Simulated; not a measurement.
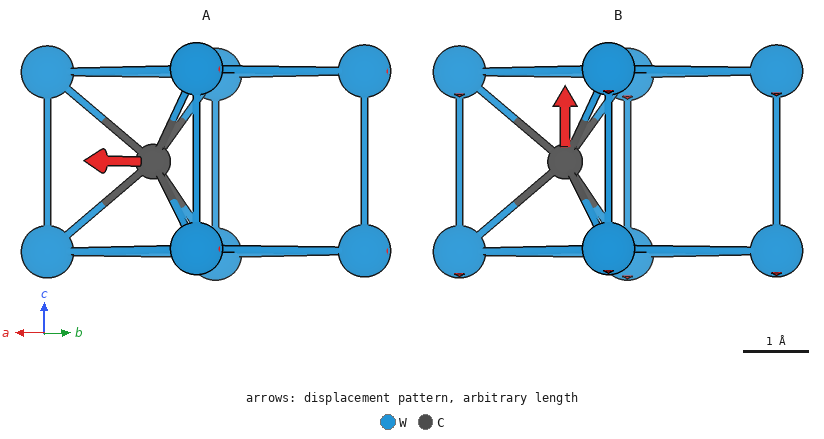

Modes of solid WC relaxed at 11 GPa, space group P-6m2 (No. 187), at the zone centre (one member of each degenerate set). The red arrows give the relative displacements of the atoms. The picture is a ball-and-stick view of the cell of the calculation, seen from a free direction.

The calculation used DFT PBEsol, scalar-relativistic, plane waves, PAW.

The frequencies depend somewhat on the k-mesh and the smearing.

Give the symmetry species and the selection rules of each.

Answer. A is E′, infrared- and Raman-active by symmetry (647 cm⁻¹). B is A₂″, infrared-active by symmetry (625 cm⁻¹). In a metal the free carriers screen the infrared response.

Time and hardware: the PBEsol phonon run behind this needed 38 s of wall time on one thread of Intel Xeon 6975P-C (Granite Rapids), with a peak memory of 0.86 GiB. The host was shared with other jobs. The program was a development build.
